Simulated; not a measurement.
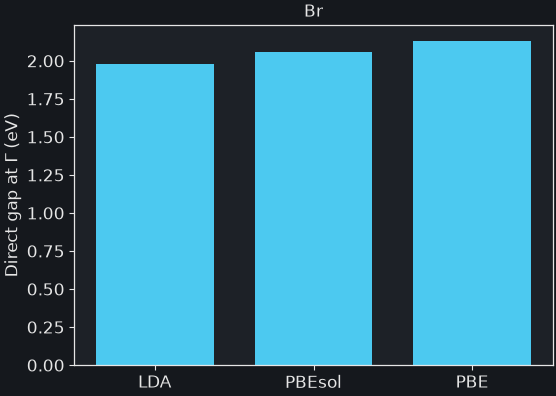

Direct gap at Γ, by several methods on one cell of Br, space group Cmce, 4 atoms in the primitive cell, volume scaled by a factor 0.94; a = 4.00 Å, b = 4.00 Å, c = 8.52 Å, α = 90.00°, β = 90.00°, γ = 69.26°. All runs are without spin-orbit coupling and carry no moments. The cell is at 4 GPa in PBE.

| method | program | Γ (eV) |
| --- | --- | --- |
| LDA | LAPW | 1.98 |
| PBEsol | LAPW | 2.06 |
| PBE | LAPW | 2.13 |

**One method is left out: r2SCAN. Predict its row. It was run as: r2SCAN, all-electron LAPW, 7×7×3 k mesh, Fermi-Dirac smearing of 0.05 eV.**

A meta-GGA of this kind opens the gap over the LDA and GGA values shown, the highest of which is 2.13 eV (PBE) at Γ. r2SCAN gives 2.47 eV at Γ, which is +0.34 eV from PBE at Γ.

**How do the methods rank at Γ?**

From low to high: LDA 1.98, PBEsol 2.06, PBE 2.13, r2SCAN 2.47 eV.

Settings. LDA: all-electron LAPW, 7×7×3 k mesh, Fermi-Dirac smearing of 0.05 eV. PBEsol: all-electron LAPW, 7×7×3 k mesh, Fermi-Dirac smearing of 0.05 eV. PBE: all-electron LAPW, 7×7×3 k mesh, Fermi-Dirac smearing of 0.05 eV.

Spin-orbit coupling is left out, which matters for Br. LDA, GGA and most meta-GGA functionals understate gaps.

Wall times with 4 atoms in the input: PBE single point, 29 s; LDA single point, 37 s; PBEsol single point, 45 s; r2SCAN single point, 50 s. They ran on 2 threads of various Arm Neoverse and Intel Xeon processors. Each time covers all that its run computed. The hosts were shared, and the program was a development build.
